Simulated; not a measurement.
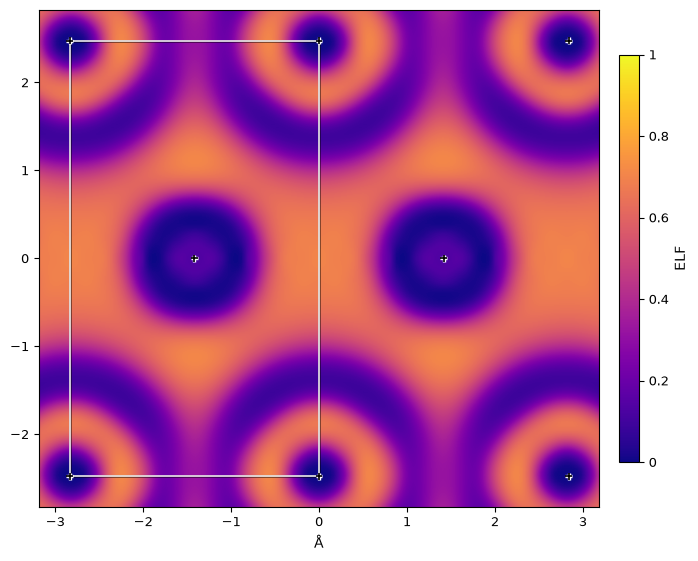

The electron localisation function on a plane through atoms (crosses mark nuclei in the plane).

Theory: DFT r2SCAN, scalar-relativistic, plane waves, PAW.

Candidates:
A. GaP, a = 6.68 Å, b = 3.85 Å, c = 3.85 Å, α = 90.00°, β = 125.26°, γ = 90.00°. Space group Cm; changed on purpose from its base cell (all Ga atoms moved +0.062 Å, as atom 1 along Cartesian [1 -1 0]); not relaxed (largest force 0.6 eV/Å).
B. TiAl, a = 2.84 Å, b = 2.84 Å, c = 4.06 Å, α = 90.00°, β = 90.00°, γ = 90.00°. Space group P4/mmm; computed pressure about −2 GPa in this cell; computed without spin polarisation.
C. NiGe, a = 3.09 Å, b = 3.09 Å, c = 12.20 Å, α = 90.00°, β = 90.00°, γ = 120.00°. Space group R-3m; started from the CuPt (L1_1) prototype, which need not be the ambient phase; computed pressure about −21 GPa in this cell; computed without spin polarisation.

Q: Which candidate gave the map?

A: Candidate B: TiAl on the (101̄) plane of the conventional cell, which holds Ti and Al. Ti–Ti (2.84 Å): the ELF is about 0.30 at the midpoint. Al–Al (2.84 Å): the ELF peaks at about 0.70 between the atoms.

Cost: 3 timed runs behind this (r2SCAN single point; inputs of 2 atoms) took 20 s to 1.8 min of wall time each, on one thread of Arm Neoverse V2 or Intel Xeon at 2.5 GHz (Skylake/Cascade Lake). The hosts were shared with other jobs. The program was a development build.
